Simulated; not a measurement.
# BaNi2P2: a changed input and its effect

System: BaNi2P2 (P1, 5 atoms in the cell).
Method of run A: Kohn-Sham DFT of a periodic cell, PBE, built-in PAW, spin-polarised.

The structure derives from a Materials Project entry. Text and figures count atoms from 1; the logs count them from 0 in places.

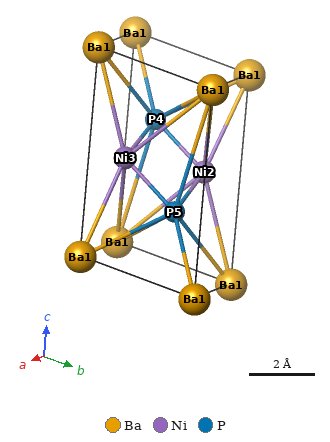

Figure 1. The input geometry (ball-and-stick view of the reduced cell, seen slightly off an axis; atoms are numbered from 1 in the order of the input).

## Input, run A
```yaml
crystal:
  lattice:
    - [-1.9547469421, 1.9547469421, 6.041130156]
    - [1.9547469421, -1.9547469421, 6.041130156]
    - [1.9547469421, 1.9547469421, -6.041130156]
  atoms:
    - { symbol: Ba, position: [0.002893, 0.002498, 0.011462] }
    - { symbol: Ni, position: [0.260498, 0.762379, 0.522896], spin: 1.0 }
    - { symbol: Ni, position: [0.743406, 0.23707, 0.482919], spin: 1.0 }
    - { symbol: P, position: [0.339552, 0.340863, 0.007968] }
    - { symbol: P, position: [0.677678, 0.66081, 0.020508] }
hamiltonian:
  xc: pbe
  pseudopotentials: { kind: paw }
magnetization:
  spin_polarized: true
kpoints:
  mp_grid: { grid: [10, 10, 10] }
scf:
  occupations: { method: fermi_dirac, width: 0.05 }
output:
  forces: true
  stress: true
  eigenvalues: true
```

Command:
```bash
dft run input.yaml --threads 2 --pin off --max-ram 5120MiB --backend cpu --events-out ev --progress --plain --runs-dir out
```

Hardware: 2 threads of Intel Xeon @ 2.70GHz, 189 GiB of memory available, shared host.

## Output, shortened to warnings, some set-up lines, iterations and results (run A)
```
WARN: the starting moments were not kept: the SCF closed with an absolute magnetisation of 1.5e-6 μB, where they sum to 2 μB in size (2 sites). That is at most 0.1 of that sum. Measured as dr2_m measures the in/out step, that magnetisation stands 1.1e-12 eV from none, at or under the dr2_threshold of 1.0e-7 eV: it is no larger than a step whose dr2_m would equal this threshold. The system may …
Basis set: ecut = 420 eV, 1801 PW (Γ), FFT grids on a1+a3, a2+a3, a3, exchange–correlation on 54×54×90 points (8 copies of the dense FFT grid, shifted against one another)
Symmetry: 1 space group operations
k-points: 504 of 1000 (time reversal used)
Initial density: superposition of atomic densities (chi_scale 0.1, normalization cell, long waves kept (reshape's long-wave potential 0.02 eV rms))
[...]
SCF iter   1: F=—  HF=-19150.242596 eV  |F-HF|=—  |Δ(HF+E_count)|=         —  Δρ=1.20e-1 (↑1.20e-1 ↓9.15e-2)  dr2=4.40e1  dr2_m=2.84e-1  M=1.354 μB ∫|m|=1.536 μB  β_m=0.30  …
SCF iter   2: F=—  HF=-19140.947772 eV  |F-HF|=—  |Δ(HF+E_count)|=    9.29e0  Δρ=6.56e-2 (↑2.40e-2 ↓6.56e-2)  dr2=2.87e0  dr2_m=1.30e0  M=0.652 μB ∫|m|=0.712 μB  β_m=0.28  …
SCF iter   3: F=—  HF=-19141.917031 eV  |F-HF|=—  |Δ(HF+E_count)|=   9.69e-1  Δρ=4.23e-2 (↑3.07e-2 ↓4.23e-2)  dr2=1.62e0  dr2_m=1.00e0  M=0.537 μB ∫|m|=0.597 μB  β_m=0.26  …
SCF iter   4: F=—  HF=-19143.109716 eV  |F-HF|=—  |Δ(HF+E_count)|=    1.19e0  Δρ=4.65e-2 (↑9.96e-3 ↓4.65e-2)  dr2=1.05e0  dr2_m=5.65e-1  M=0.188 μB ∫|m|=0.239 μB  β_m=0.56  …
SCF iter   5: F=—  HF=-19144.357254 eV  |F-HF|=—  |Δ(HF+E_count)|=    1.25e0  Δρ=3.01e-3 (↑3.01e-3 ↓2.32e-3)  dr2=1.69e-2  dr2_m=1.72e-3  M=0.003 μB ∫|m|=0.015 μB  β_m=0.77  …
[... 5 lines ...]
SCF iter  11: F=—  HF=-19144.356876 eV  |F-HF|=—  |Δ(HF+E_count)|=   6.43e-7  Δρ=3.66e-5 (↑3.66e-5 ↓1.41e-5)  dr2=1.42e-6  dr2_m=3.30e-7  M=0.000 μB ∫|m|=0.000 μB  β_m=0.88  …
SCF iter  12: F=—  HF=-19144.356876 eV  |F-HF|=—  |Δ(HF+E_count)|=   1.10e-7  Δρ=4.56e-6 (↑4.56e-6 ↓3.95e-6)  dr2=8.03e-8  dr2_m=1.26e-9  M=0.000 μB ∫|m|=0.000 μB  β_m=0.94  …
SCF iter  13: F=—  HF=-19144.356876 eV  |F-HF|=—  |Δ(HF+E_count)|=   8.26e-9  Δρ=4.27e-6 (↑4.04e-6 ↓4.27e-6)  dr2=5.52e-8  dr2_m=2.48e-11  M=-0.000 μB ∫|m|=0.000 μB  β_m=0.97 …
SCF iter  14: F=-19144.356876 eV  HF=-19144.356876 eV  |F-HF|=2.02e-8  |Δ(HF+E_count)|=   1.24e-9  Δρ=2.71e-6 (↑2.70e-6 ↓2.71e-6)  dr2=2.21e-8  dr2_m=2.39e-12  M=-0.000 μB …
SCF 1 converged in 14 iterations: F = -19144.356876 eV  dr2 = 2.21e-8
WARN: the starting moments were not kept: the SCF closed with an absolute magnetisation of 1.5e-6 μB, where they sum to 2 μB in size (2 sites). That is at most 0.1 of that sum. Measured as dr2_m measures the in/out step, that magnetisation stands 1.1e-12 eV from none, at or under the dr2_threshold …
SCF converged after 14 iterations
Magnetization: -0.0000 μB (28.0000 up, 28.0000 down)
Absolute magnetization: 0.0000 μB (∫|ρ↑−ρ↓|, with the PAW one-centre terms)
Spin contamination: 0.0000 ħ² per cell (⟨S²⟩ above its minimum at these occupations)
Per-site moments (μB) at R_I (Å): [(-9.64708692258174e-8, 1.3820490127550442), (-4.1032291217998165e-7, 0.9027850747128147), (-3.7159975620409024e-7, 0.9040062200325104), (5.4784820495097045e-9, 0.9027850747128147), (7.982081406267322e-10, 0.9040062200325104)]
Free energy (F): -19144.356876 eV
Harris-Foulkes:  -19144.356876 eV  (|F-HF|=2.02e-8)
Internal energy: -19144.329934 eV  (E = F + TS)
E sigma→0 (E₀):  -19144.343405 eV
Entropy (-TS):   -0.026942 eV (-5.388 meV/atom)
Fermi energy:    11.810921 eV
--- Per-component energies (eV) ---
  E_band       = -779.172049
  E_kinetic    = 881.750674
  E_local      = -11791.765225  (includes V_loc(G=0)·N_el)
  E_nonlocal   = 1396.903993
  E_hartree    = 5160.303387
[...]
```

The input of run B differs as follows (lines with − go, lines with + come):
```diff
-    - { symbol: Ba, position: [0.002893, 0.002498, 0.011462] }
-    - { symbol: Ni, position: [0.260498, 0.762379, 0.522896], spin: 1.0 }
-    - { symbol: Ni, position: [0.743406, 0.23707, 0.482919], spin: 1.0 }
-    - { symbol: P, position: [0.339552, 0.340863, 0.007968] }
-    - { symbol: P, position: [0.677678, 0.66081, 0.020508] }
+    - { symbol: Ba, position: [0.0, 0.0, 0.0] }
+    - { symbol: Ni, position: [0.25, 0.75, 0.5], spin: 1.0 }
+    - { symbol: Ni, position: [0.75, 0.25, 0.5], spin: 1.0 }
+    - { symbol: P, position: [0.33922987, 0.33922987, 0.0] }
+    - { symbol: P, position: [0.66077013, 0.66077013, 0.0] }
```

What does this change do to the results?

With the same functional and potentials, run B lies 7.9 meV per atom lower. The pressure goes from 1.82 to 1.40 GPa. The largest force goes from 0.696 to 0.379 eV/Å. The SCF takes 13 iterations against 14. The irreducible k-points go from 504 to 102. On the same kind of shared host run B took about 0.12 times as long.

## Output, shortened to warnings, some set-up lines, iterations and results (run B)
```
WARN: the starting moments were not kept: the SCF closed with an absolute magnetisation of 1.4e-6 μB, where they sum to 2 μB in size (2 sites). That is at most 0.1 of that sum. Measured as dr2_m measures the in/out step, that magnetisation stands 1.0e-12 eV from none, at or under the dr2_threshold of 1.0e-7 eV: it is no larger than a step whose dr2_m would equal this threshold. The system may …
Basis set: ecut = 420 eV, 1801 PW (Γ), FFT grids on a1+a3, a2+a3, a3, exchange–correlation on 54×54×90 points (8 copies of the dense FFT grid, shifted against one another)
Symmetry: 16 space group operations
k-points: 102 of 1000
Initial density: superposition of atomic densities (chi_scale 0.1, normalization cell, long waves kept (reshape's long-wave potential 0.02 eV rms))
[...]
SCF iter   1: F=—  HF=-19150.284136 eV  |F-HF|=—  |Δ(HF+E_count)|=         —  Δρ=1.20e-1 (↑1.20e-1 ↓9.12e-2)  dr2=4.39e1  dr2_m=2.85e-1  M=1.348 μB ∫|m|=1.536 μB  β_m=0.30  …
SCF iter   2: F=—  HF=-19141.050035 eV  |F-HF|=—  |Δ(HF+E_count)|=    9.23e0  Δρ=6.41e-2 (↑2.33e-2 ↓6.41e-2)  dr2=2.89e0  dr2_m=1.21e0  M=0.686 μB ∫|m|=0.744 μB  β_m=0.28  …
SCF iter   3: F=—  HF=-19141.992010 eV  |F-HF|=—  |Δ(HF+E_count)|=   9.42e-1  Δρ=4.14e-2 (↑3.00e-2 ↓4.14e-2)  dr2=1.64e0  dr2_m=9.56e-1  M=0.565 μB ∫|m|=0.624 μB  β_m=0.26  …
SCF iter   4: F=—  HF=-19143.170896 eV  |F-HF|=—  |Δ(HF+E_count)|=    1.18e0  Δρ=4.68e-2 (↑9.81e-3 ↓4.68e-2)  dr2=1.06e0  dr2_m=5.67e-1  M=0.200 μB ∫|m|=0.249 μB  β_m=0.56  …
SCF iter   5: F=—  HF=-19144.399947 eV  |F-HF|=—  |Δ(HF+E_count)|=    1.23e0  Δρ=3.30e-3 (↑3.30e-3 ↓2.51e-3)  dr2=1.47e-2  dr2_m=9.37e-4  M=0.000 μB ∫|m|=0.012 μB  β_m=0.78  …
SCF iter   6: F=—  HF=-19144.395805 eV  |F-HF|=—  |Δ(HF+E_count)|=   4.14e-3  Δρ=9.46e-4 (↑9.46e-4 ↓8.27e-4)  dr2=3.47e-3  dr2_m=6.62e-5  M=0.003 μB ∫|m|=0.006 μB  β_m=0.89  …
SCF iter   7: F=—  HF=-19144.396451 eV  |F-HF|=—  |Δ(HF+E_count)|=   6.47e-4  Δρ=4.66e-4 (↑4.66e-4 ↓2.68e-4)  dr2=3.65e-4  dr2_m=1.41e-5  M=0.002 μB ∫|m|=0.002 μB  β_m=0.95  …
SCF iter   8: F=—  HF=-19144.396505 eV  |F-HF|=—  |Δ(HF+E_count)|=   5.38e-5  Δρ=2.23e-4 (↑1.72e-4 ↓2.23e-4)  dr2=1.02e-4  dr2_m=7.08e-7  M=0.000 μB ∫|m|=0.000 μB  β_m=0.97  …
SCF iter   9: F=—  HF=-19144.396496 eV  |F-HF|=—  |Δ(HF+E_count)|=   9.54e-6  Δρ=6.05e-5 (↑6.05e-5 ↓3.94e-5)  dr2=3.34e-6  dr2_m=1.65e-6  M=0.000 μB ∫|m|=0.000 μB  β_m=0.90  …
SCF iter  10: F=—  HF=-19144.396492 eV  |F-HF|=—  |Δ(HF+E_count)|=   3.20e-6  Δρ=3.58e-5 (↑3.58e-5 ↓1.89e-5)  dr2=2.11e-6  dr2_m=7.99e-8  M=0.000 μB ∫|m|=0.000 μB  β_m=0.95  …
SCF iter  11: F=—  HF=-19144.396492 eV  |F-HF|=—  |Δ(HF+E_count)|=   2.59e-7  Δρ=6.64e-6 (↑4.97e-6 ↓6.64e-6)  dr2=2.23e-8  dr2_m=2.40e-8  M=-0.000 μB ∫|m|=0.000 μB  β_m=0.98  …
SCF iter  12: F=—  HF=-19144.396492 eV  |F-HF|=—  |Δ(HF+E_count)|=   5.06e-9  Δρ=3.87e-6 (↑3.87e-6 ↓3.50e-6)  dr2=4.02e-8  dr2_m=4.01e-11  M=-0.000 μB ∫|m|=0.000 μB  β_m=0.99 …
SCF iter  13: F=-19144.396492 eV  HF=-19144.396492 eV  |F-HF|=1.14e-8  |Δ(HF+E_count)|=  4.73e-10  Δρ=2.10e-6 (↑2.00e-6 ↓2.10e-6)  dr2=1.32e-8  dr2_m=3.20e-12  M=0.000 μB …
SCF 1 converged in 13 iterations: F = -19144.396492 eV  dr2 = 1.32e-8
WARN: the starting moments were not kept: the SCF closed with an absolute magnetisation of 1.4e-6 μB, where they sum to 2 μB in size (2 sites). That is at most 0.1 of that sum. Measured as dr2_m measures the in/out step, that magnetisation stands 1.0e-12 eV from none, at or under the dr2_threshold …
SCF converged after 13 iterations
Magnetization: 0.0000 μB (28.0000 up, 28.0000 down)
Absolute magnetization: 0.0000 μB (∫|ρ↑−ρ↓|, with the PAW one-centre terms)
Spin contamination: 0.0000 ħ² per cell (⟨S²⟩ above its minimum at these occupations)
Per-site moments (μB) at R_I (Å): [(-1.7568607577883358e-8, 1.3936913994746685), (4.276516843842253e-7, 0.9208393394123958), (4.2765168442291446e-7, 0.9208393394123958), (-1.064973147319167e-7, 0.9208393394123958), (-1.0649731509386714e-7, 0.9208393394123959)]
Free energy (F): -19144.396492 eV
Harris-Foulkes:  -19144.396492 eV  (|F-HF|=1.14e-8)
Internal energy: -19144.368834 eV  (E = F + TS)
E sigma→0 (E₀):  -19144.382663 eV
Entropy (-TS):   -0.027658 eV (-5.532 meV/atom)
Fermi energy:    11.802976 eV
--- Per-component energies (eV) ---
  E_band       = -778.804316
  E_kinetic    = 881.386951
  E_local      = -11771.059279  (includes V_loc(G=0)·N_el)
  E_nonlocal   = 1396.991013
  E_hartree    = 5150.274838
[...]
```

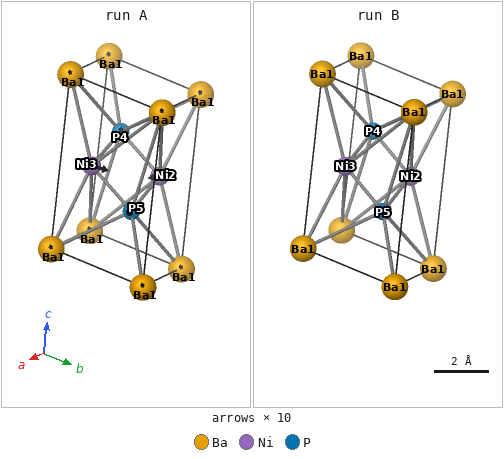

Figure 2. The two input geometries at one scale (ball-and-stick view of the reduced cell, seen slightly off an axis). The black arrows on the first give the shifts of the atoms relative to the cell, with their mean removed, magnified 10 times. The atom that moves furthest is Ni3 (0.073 Å). Largest moves by element: Ni 0.073 Å, P 0.047 Å, Ba 0.019 Å. (The mean shift of all atoms is removed.) The lattice vectors keep their values. Among the contacts that change: Ba1–Ni3 3.543 → 3.598 Å, Ni3–P5 2.284 → 2.232 Å, Ba1–P5 3.425 → 3.379 Å, Ba1–Ni2 3.643 → 3.598 Å.

## The two runs side by side

| quantity | run A | run B |
| --- | --- | --- |
| outcome | converged | converged |
| free energy per atom (eV) | −3828.8714 | −3828.8793 |
| energy per atom, smearing taken to zero (eV) | −3828.8687 | −3828.8765 |
| gap on the mesh (eV) | 0.00 | 0.00 |
| net moment of the cell (μB) | 0.00 | 0.00 |
| absolute moment of the cell (μB) | 0.00 | 0.00 |
| pressure (GPa) | 1.82 | 1.40 |
| largest force (eV/Å) | 0.696 | 0.379 |
| SCF iterations | 14 | 13 |
| irreducible k-points | 504 | 102 |
| plane waves at Γ | 1801 | 1801 |
| wall time (shared host) | 4.1 min | 31 s |

For both runs: Warnings: starting moments were lost or changed.
